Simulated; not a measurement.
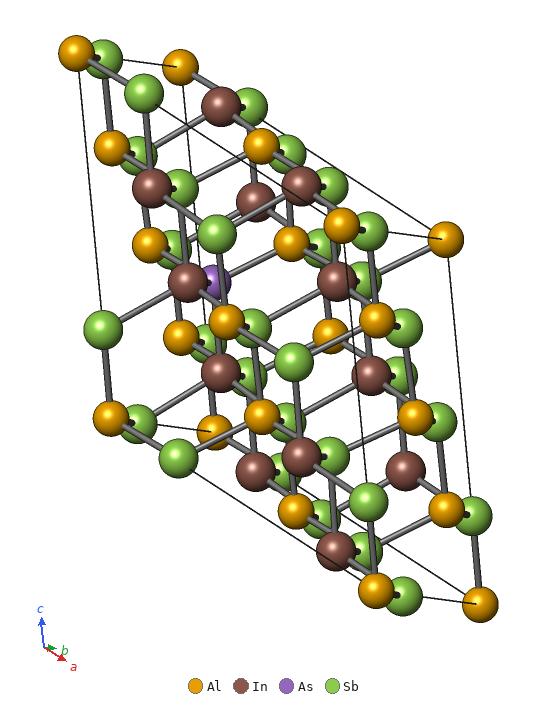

Crystal structure, ball-and-stick style, seen from a general direction. Thin lines show the simulation cell, with boundary atoms drawn in all their periodic places.

- It has the composition Al$_{8}$In$_{8}$Sb$_{15}$As.
- The structure has Fmm2 (No. 42) symmetry and a face-centred orthorhombic lattice.
- Counting shared atoms by their share gives 8 Al, 8 In, 15 Sb, 1 As, or 32 atoms.
- Each As atom has two Al and two In in a distorted tetrahedral arrangement around it. Sb is coordinated by two Al and two In in a tetrahedral arrangement. Al takes three kinds of site: four a cell with four Sb in a tetrahedral arrangement; two a cell with three Sb and one As in a distorted tetrahedral arrangement; two a cell with four Sb in a tetrahedral arrangement. In takes three kinds of site: two a cell with three Sb and one As in a tetrahedral arrangement; four a cell with four Sb in a tetrahedral arrangement; two a cell with four Sb in a tetrahedral arrangement.
- The bonds build a three-dimensional framework.

Origin of the cell: a structure listed in the Materials Project, repeated into a supercell with a point defect put in. The atoms were relaxed in a fixed cell with DFT PBE, scalar-relativistic, plane waves, PAW.

Cost: the PBE relaxation behind this (32 atoms in its input) took 90 s on 4 threads of Intel Xeon Platinum 8488C (Sapphire Rapids), with a peak memory of 3.4 GiB. Command: `dft run input.yaml --threads 4 --pin off --max-ram 10240MiB --backend cpu --events-out ev --progress --plain --runs-dir out`. The host was shared, so the time is rough. The program was a development build.
